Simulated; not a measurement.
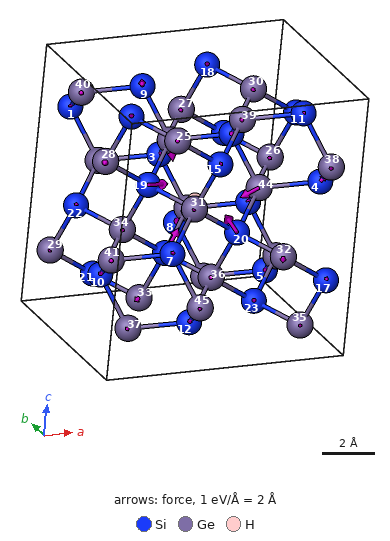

Starting geometry of a defect cell of composition Si24Ge24H with the computed forces as purple arrows. Style: ball-and-stick. Shown: the cell of the calculation (origin shifted), from a free direction.

Case: H interstitial, charge +0, atoms relaxed at the host's cell.

Computed with an electronic-structure code, DFT PBE, scalar-relativistic, plane waves, PAW. Settings: plane-wave cutoff 420 eV; k-point mesh 2 × 2 × 2; occupations gaussian; smearing width 0.02 eV; mesh shifted by (0.5, 0.5, 0.5); collinear spin; atoms relaxed in a fixed cell; force threshold 0.025 eV/Å; at most 45 steps.

What follows when this structure is relaxed?

Answer. It isn't relaxed: the largest force vector, on Si atoms, is 0.58 eV/Å. The final displacements follow the starting forces only in part (cosine between the two patterns 0.40). The energy falls by 0.260 eV per cell of the calculation in 4 accepted moves (5 points after the start). The largest force component goes from 0.42 to 0.011 eV/Å. The line search rejected the trial step at point 4 of the run, counted from 0. The H atom moves most: 0.57 Å along [−1 −1 −1]. Largest moves by element: H 0.57 Å, Si 0.19 Å, Ge 0.12 Å. The lattice vectors keep their values. Some distances before and after: Ge–Si 2.419 → 2.495 Å, Ge–Si 2.437 → 2.405 Å, Ge–Si 2.437 → 2.427 Å, Ge–Si 2.419 → 2.413 Å. Among the angles between lasting bonds that change: Si–Ge–Si 109.2° → 98.0°, Ge–Si–Ge 109.2° → 103.6°, Ge–Si–Ge 109.2° → 114.0°. The program noted that the starting moments weren't kept.

Cost: a run of the PBE relaxation behind this (49 atoms in its input) needed 11 min (wall time) on 4 threads of Arm Neoverse V1, with a peak memory of 4.6 GiB. The command was `dft run input.yaml --threads 4 --pin off --max-ram 6144MiB --backend cpu --events-out ev --progress --plain --runs-dir out`. The machine was shared, so the time is rough. The program was a development build.
